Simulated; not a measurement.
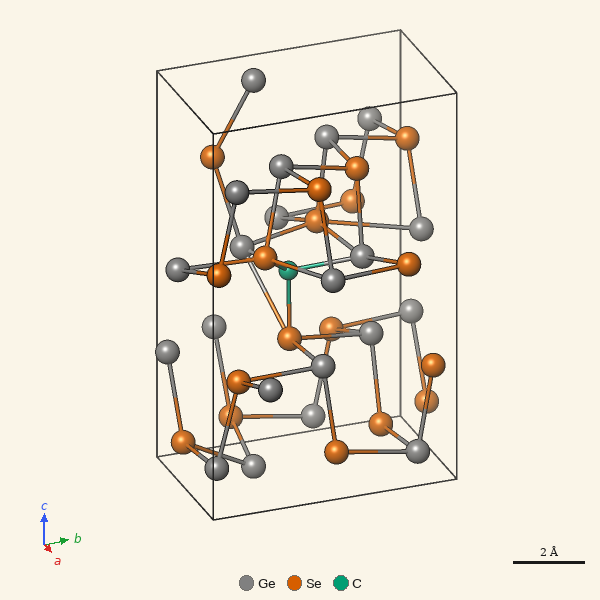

Drawn in the ball-and-stick manner and seen from a general direction. The supercell is outlined; an atom on or near a face, edge or corner is repeated at each equivalent position. The host is GeSe, in a cell of 32 sites, and the cell is neutral.

Question: What defect is present?

Answer: An interstitial carbon atom. It is bonded to two Ge and two Se in a distorted tetrahedral arrangement (about 2.0 to 2.1 Å to Ge, 1.9 to 2.0 Å to Se).

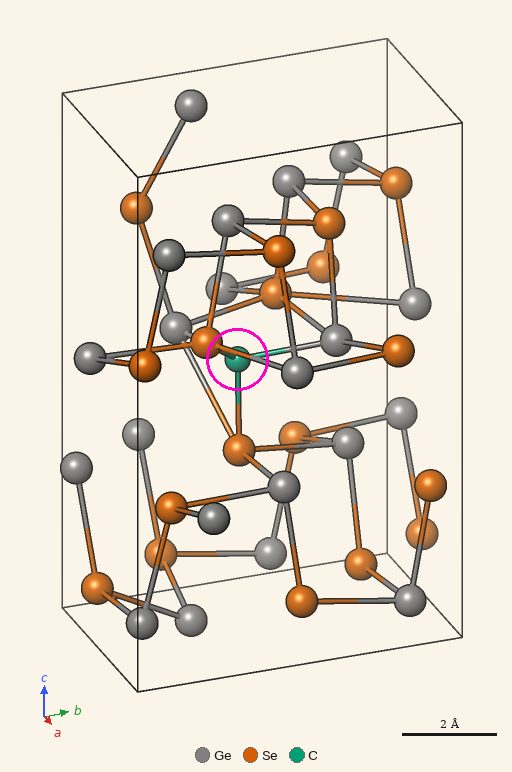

The same cell with a ring at the defect's site.

The atoms were relaxed in the host's cell with DFT PBE, scalar-relativistic, plane waves, PAW.

Run time: the PBE relaxation behind this (33 atoms in its input) took 17 min of wall time on 4 threads of Arm Neoverse V2, with a peak memory of 4.2 GiB. The machine was shared, so the time is rough. The program was a development build.
